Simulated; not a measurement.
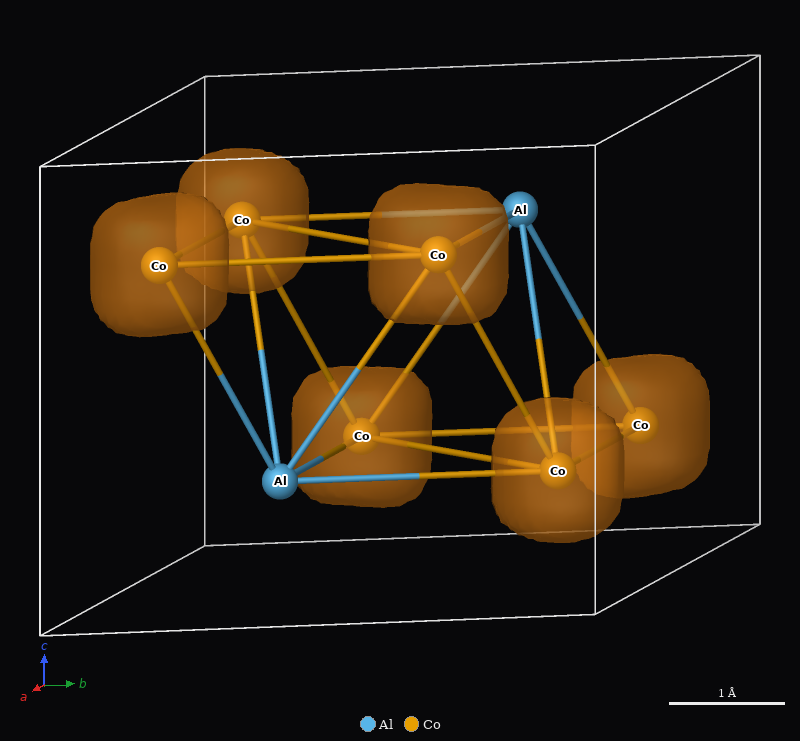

*AlCo$_{3}$. Isosurfaces of the spin density at +0.3 (orange) and −0.3 e/Å³ (purple), seen slightly off an axis. Sticks mark near contacts.*

Space group P6₃/mmc; a cell that goes back to a database of computed crystals (as listed there, or changed since), not necessarily the ambient phase; spin-polarised.

These are results of DFT r2SCAN, scalar-relativistic, plane waves, PAW, not measurements.

```
CELL_PARAMETERS angstrom
4.99131 0.00000 0.00000
-2.49566 4.32260 0.00000
0.00000 0.00000 4.16456
ATOMIC_POSITIONS crystal
Al 0.66667 0.33333 0.25000
Al 0.33333 0.66667 0.75000
Co 0.16585 0.33169 0.25000
Co 0.66831 0.83415 0.25000
Co 0.16585 0.83415 0.25000
Co 0.83415 0.66831 0.75000
Co 0.33169 0.16585 0.75000
Co 0.83415 0.16585 0.75000
```

Q: Which atoms carry the moments, and with what signs?

A: The largest spin moments sit on Co: +1.6 μB (×6) in one cell of 8 atoms, with smaller moments on other sites: Al (up to −0.09 μB): parallel moments (a ferromagnetic arrangement) in this solution. The cell of the calculation (8 atoms) carries 8.8 μB of net spin moment. Only one sign reaches the isovalue.
